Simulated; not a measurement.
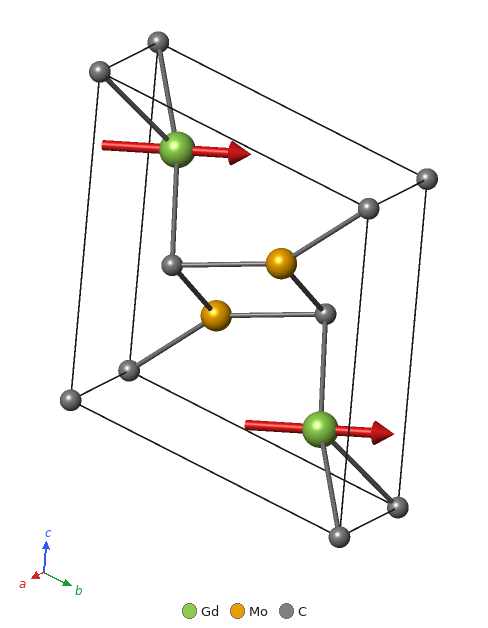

View slightly off an axis, drawn as a ball-and-stick model. The lines enclose the cell (the run's own, in a reduced setting); boundary atoms appear with their images. Arrows are the site magnetic moments above 0.25 μB (those induced on non-metal atoms are left out); longer means larger, in their computed directions (spin part only); red points roughly along the largest moment (counted as +), blue roughly against it and purple across it.

This is the state reached for Gd2Mo2C3. Calculation details: unnamed code, DFT PBE, spin-orbit coupling, plane waves, PAW; a cutoff energy of 420 eV, k-points about 0.20 Å⁻¹ apart, Gaussian smearing of 0.05 eV, spinor wavefunctions.

Question: Name the magnetic order and give the moments.

Answer: Ferromagnetic (within this cell). Site moments: 2 Gd +6.6 μB. The net spin moment of the whole cell is 13.9 μB, including what lies between the atoms and on sites without an arrow.

The model was built from a measured structure from the Crystallography Open Database. Earlier steps of the study may have refined or changed the cell and positions. A calculation with the program used it as input.

The PBE single point with spin-orbit coupling behind this (7 atoms in its input) took 3.5 min of wall time on 4 threads of Intel Xeon Platinum 8559C (Emerald Rapids), with a peak memory of 3.4 GiB. The host was shared with other jobs. The program was a development build.
